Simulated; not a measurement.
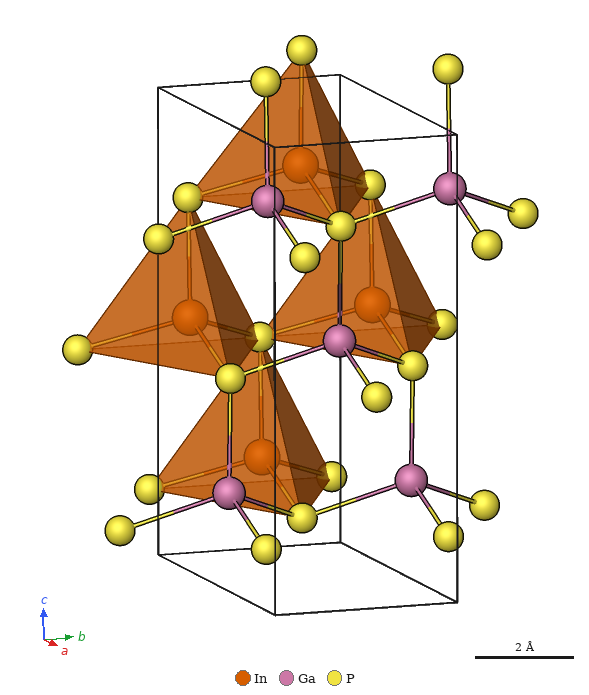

A polyhedral picture of a crystal structure, seen slightly off an axis. Lines trace the edges of the conventional unit cell. A few atoms beyond the faces are included.

InGaP₂, space group Pm (No. 6), a = 6.96 Å, b = 4.00 Å, c = 9.80 Å, α = 90.00°, β = 90.17°, γ = 90.00°.

Setup: DFT PBEsol, scalar-relativistic, plane waves, PAW; a 420 eV plane-wave basis, k-points about 0.28 Å⁻¹ apart, Gaussian smearing of 0.05 eV, no spin polarisation.

Metal or not?

Answer. A semiconductor at this level, with a gap of 0.90 eV on the k-mesh (the true edges may lie between mesh points, so the gap can be somewhat smaller).

What is the computed pressure?

Answer. The computed pressure is 0.1 GPa, close to zero.

The initial geometry was a structure listed in the Materials Project. The cell was then strained or its atoms displaced on purpose. It went into a calculation with the program.

At this level of theory the run's own cell isn't at rest (force components up to 1.5 eV/Å), so its distances can differ from those at equilibrium, the more so the softer the solid.

Time and hardware: the PBEsol single point behind this (12 atoms in its input) took 31 s (wall time) on 2 threads of Arm Neoverse V1, with a peak memory of 0.74 GiB. The command was `dft run input.yaml --threads 2 --pin off --max-ram 5120MiB --backend cpu --events-out ev --progress --plain --runs-dir out`. The host was shared with other jobs. The program was a development build.
